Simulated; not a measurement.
## What a change does: single-point calculation on MgPd

System: MgPd (Amm2, 2 atoms in the cell).
Method of run 1: DFT PBEsol, scalar-relativistic, plane waves, PAW, no spin polarisation.

The structure derives from an entry of the Crystallography Open Database. Text and figures count atoms from 1; the logs count them from 0 in places.

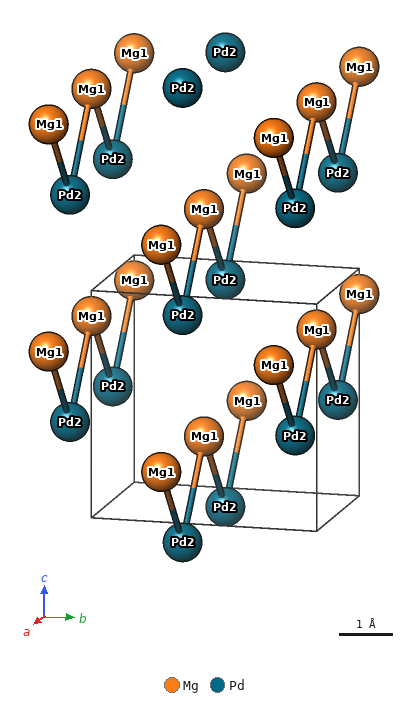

Figure 1. The structure as given in the input (ball-and-stick view of the cell 2 times as large as that of the calculation, set on its symmetry axes, repeated 2 × 1 × 2, seen slightly off an axis; atoms are numbered from 1 in the order of the input). An atom can appear more than once, as a periodic image. Near neighbours in the periodic cell (some may lie outside the picture): Mg has 2 Pd at 2.35 Å; Pd has 2 Mg at 2.35 Å.

Input file, run 1:
```yaml
crystal:
  lattice:
    - [3.16, 0.0, 0.0]
    - [0.0, 3.16, 0.0]
    - [0.0, 0.0, 3.16]
  atoms:
    - { symbol: Mg, position: [-0.1118839844, -0.1118839844, 0.0] }
    - { symbol: Pd, position: [0.5, 0.5, 0.5] }
basis:
  ecutwfc: 420
kpoints:
  mp_grid: { grid: [16, 16, 16] }
hamiltonian:
  xc: pbesol
scf:
  occupations: { method: gaussian, width: 0.15 }
output:
  forces: true
  stress: true
  eigenvalues: true
```

Launched with:
```bash
dft run input.yaml --threads 1 --pin off --max-ram 2560MiB --backend cpu --events-out ev --progress --plain --runs-dir out
```

Hardware: 1 thread of Arm Neoverse V1, 24 GiB of memory available, shared host.

Output, shortened to warnings, some set-up lines, iterations and results (run 1):
```
Basis set: ecut = 420 eV, 619 PW (Γ), exchange–correlation on 48×48×48 points (8 copies of the dense FFT grid, shifted against one another)
Symmetry: 4 space group operations
k-points: 657 of 4096 (time reversal used)
Initial density: superposition of atomic densities (neutral atoms: chi_scale 0, normalization atom), corrected by the library's trained network
[...]
SCF iter   1: F=—  HF=-8819.492947 eV  |F-HF|=—  |Δ(HF+E_count)|=         —  Δρ=8.43e-3  dr2=2.31e-2  ethr=1.77e-3  ⟨swp⟩=5.0  Hψ=54047  notcnv=0
SCF iter   2: F=—  HF=-8819.489391 eV  |F-HF|=—  |Δ(HF+E_count)|=   3.56e-3  Δρ=4.18e-3  dr2=6.55e-3  ethr=8.25e-5  ⟨swp⟩=1.1  Hψ=17546  notcnv=0
SCF iter   3: F=—  HF=-8819.488021 eV  |F-HF|=—  |Δ(HF+E_count)|=   1.37e-3  Δρ=3.99e-4  dr2=4.64e-5  ethr=2.34e-5  ⟨swp⟩=2.0  Hψ=14260  notcnv=0
SCF iter   4: F=—  HF=-8819.488012 eV  |F-HF|=—  |Δ(HF+E_count)|=   8.35e-6  Δρ=1.17e-4  dr2=4.83e-6  ethr=1.66e-7  ⟨swp⟩=2.5  Hψ=17885  notcnv=0
SCF iter   5: F=—  HF=-8819.488011 eV  |F-HF|=—  |Δ(HF+E_count)|=   1.52e-6  Δρ=3.16e-5  dr2=1.25e-7  ethr=1.73e-8  ⟨swp⟩=2.1  Hψ=16862  notcnv=0
SCF iter   6: F=-8819.488011 eV  HF=-8819.488011 eV  |F-HF|=2.31e-10  |Δ(HF+E_count)|=   2.32e-8  Δρ=5.87e-6  dr2=4.06e-9  ethr=3.57e-10  ⟨swp⟩=5.1  Hψ=46030  notcnv=0
SCF 1 converged in 6 iterations: F = -8819.488011 eV  dr2 = 4.06e-9
SCF converged after 6 iterations
Free energy (F): -8819.488011 eV
Harris-Foulkes:  -8819.488011 eV  (|F-HF|=2.31e-10)
Internal energy: -8819.479352 eV  (E = F + TS)
E sigma→0 (E₀):  -8819.483681 eV
Entropy (-TS):   -0.008659 eV (-4.330 meV/atom)
Fermi energy:    13.561175 eV
--- Per-component energies (eV) ---
  E_band       = -527.795831
  E_kinetic    = 594.459679
  E_local      = -3590.309501  (includes V_loc(G=0)·N_el)
  E_nonlocal   = 315.493971
  E_hartree    = 1379.905407
  E_xc         = -198.022755
  E_vxc        = -250.561697  (∫ρ·V_xc dr)
  E_paw        = -3966.322920  (= ΣΔE_a)
  E_vpaw       = -356.686735  (= ΣTr[D̂ρ^β])
  E_aug_tail   = 0.000193  (compensation charges beyond the density's cutoff)
  E_ewald      = -3355.044812
  E_core_change = 0.361386  (= ΣΔE_core)
  E_smearing   = -0.008659  (= −TS)
  E_closure    = -0.000000  (closes the sum)
  Σ components = -8819.488011   (vs F -8819.488011, Δ=0.00e0)
--- Forces (eV/Å), atoms counted from 1 ---
  atom   1  Mg     1.96926701     1.96926701     0.00000000
  atom   2  Pd    -1.96929402    -1.96929402     0.00000000
  max |Σ_I F_I| component: 2.70e-5 eV/Å
--- Stress (GPa, compression-positive) ---
        4.950035       7.918431       0.000000
        7.918431       4.950035       0.000000
        0.000000       0.000000      12.150451
  P = ⅓ Tr σ = 7.3502 GPa (73.502 kbar)
```

Run 2 used a changed input.

The two runs side by side:

| quantity | run 1 | run 2 |
| --- | --- | --- |
| outcome | converged | converged |
| free energy per atom (eV) | −4409.7440 | −4409.9816 |
| energy per atom, smearing taken to zero (eV) | −4409.7418 | −4409.9795 |
| gap on the mesh (eV) | 0.00 | 0.00 |
| pressure (GPa) | 7.35 | 0.47 |
| largest force (eV/Å) | 2.785 | 1.139 |
| SCF iterations | 6 | 6 |
| irreducible k-points | 657 | 657 |
| plane waves at Γ | 619 | 619 |
| wall time (shared host) | 33 s | 43 s |

Which change of the input explains these differences?

The change (lines with − go, lines with + come):
```diff
-    - { symbol: Mg, position: [-0.1118839844, -0.1118839844, 0.0] }
+    - { symbol: Mg, position: [-0.0559419922, -0.0559419922, 0.0] }
```

With the same functional and potentials, run 2 lies 237.6 meV per atom lower. The pressure goes from 7.35 to 0.47 GPa. The largest force goes from 2.785 to 1.139 eV/Å. The number of SCF iterations is the same.

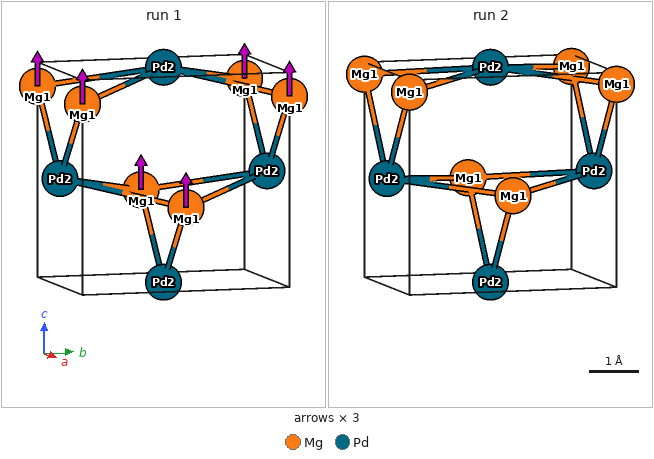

Figure 2. The two input geometries at one scale (ball-and-stick view of the cell 2 times as large as that of the calculation, set on its symmetry axes, seen slightly off an axis). The pink arrows on the first give the shifts of the atoms relative to the cell, magnified 3 times. Mg1 moves most: 0.25 Å. Pd stays in place. The cell doesn't change. Among the contacts that change: Mg1–Pd2 2.346 → 2.537 Å.

Output, shortened to warnings, some set-up lines, iterations and results (run 2):
```
Basis set: ecut = 420 eV, 619 PW (Γ), exchange–correlation on 48×48×48 points (8 copies of the dense FFT grid, shifted against one another)
Symmetry: 4 space group operations
k-points: 657 of 4096 (time reversal used)
Initial density: superposition of atomic densities (neutral atoms: chi_scale 0, normalization atom), corrected by the library's trained network
[...]
SCF iter   1: F=—  HF=-8819.968530 eV  |F-HF|=—  |Δ(HF+E_count)|=         —  Δρ=8.73e-3  dr2=2.51e-2  ethr=1.77e-3  ⟨swp⟩=5.0  Hψ=53874  notcnv=0
SCF iter   2: F=—  HF=-8819.964689 eV  |F-HF|=—  |Δ(HF+E_count)|=   3.84e-3  Δρ=4.32e-3  dr2=6.96e-3  ethr=8.97e-5  ⟨swp⟩=1.1  Hψ=17418  notcnv=0
SCF iter   3: F=—  HF=-8819.963243 eV  |F-HF|=—  |Δ(HF+E_count)|=   1.45e-3  Δρ=4.09e-4  dr2=4.85e-5  ethr=2.49e-5  ⟨swp⟩=2.0  Hψ=14133  notcnv=0
SCF iter   4: F=—  HF=-8819.963232 eV  |F-HF|=—  |Δ(HF+E_count)|=   1.06e-5  Δρ=7.03e-5  dr2=1.31e-6  ethr=1.73e-7  ⟨swp⟩=2.2  Hψ=17165  notcnv=0
SCF iter   5: F=—  HF=-8819.963232 eV  |F-HF|=—  |Δ(HF+E_count)|=   2.33e-7  Δρ=2.54e-5  dr2=1.50e-7  ethr=4.67e-9  ⟨swp⟩=2.5  Hψ=19810  notcnv=0
SCF iter   6: F=-8819.963232 eV  HF=-8819.963232 eV  |F-HF|=1.38e-9  |Δ(HF+E_count)|=   2.47e-8  Δρ=5.53e-6  dr2=4.70e-9  ethr=3.57e-10  ⟨swp⟩=4.5  Hψ=40235  notcnv=0
SCF 1 converged in 6 iterations: F = -8819.963232 eV  dr2 = 4.70e-9
SCF converged after 6 iterations
Free energy (F): -8819.963232 eV
Harris-Foulkes:  -8819.963232 eV  (|F-HF|=1.38e-9)
Internal energy: -8819.954599 eV  (E = F + TS)
E sigma→0 (E₀):  -8819.958916 eV
Entropy (-TS):   -0.008633 eV (-4.316 meV/atom)
Fermi energy:    13.563586 eV
--- Per-component energies (eV) ---
  E_band       = -526.526332
  E_kinetic    = 592.703400
  E_local      = -3524.983236  (includes V_loc(G=0)·N_el)
  E_nonlocal   = 315.059930
  E_hartree    = 1348.592640
  E_xc         = -197.577682
  E_vxc        = -249.968730  (∫ρ·V_xc dr)
  E_paw        = -3966.160174  (= ΣΔE_a)
  E_vpaw       = -356.520121  (= ΣTr[D̂ρ^β])
  E_aug_tail   = 0.000190  (compensation charges beyond the density's cutoff)
  E_ewald      = -3387.951053
  E_core_change = 0.361386  (= ΣΔE_core)
  E_smearing   = -0.008633  (= −TS)
  E_closure    = -0.000000  (closes the sum)
  Σ components = -8819.963232   (vs F -8819.963232, Δ=0.00e0)
--- Forces (eV/Å), atoms counted from 1 ---
  atom   1  Mg     0.80568142     0.80568142     0.00000000
  atom   2  Pd    -0.80566177    -0.80566177     0.00000000
  max |Σ_I F_I| component: 1.97e-5 eV/Å
--- Stress (GPa, compression-positive) ---
        0.040111       2.083933       0.000000
        2.083933       0.040111       0.000000
        0.000000       0.000000       1.342570
  P = ⅓ Tr σ = 0.4743 GPa (4.743 kbar)
```
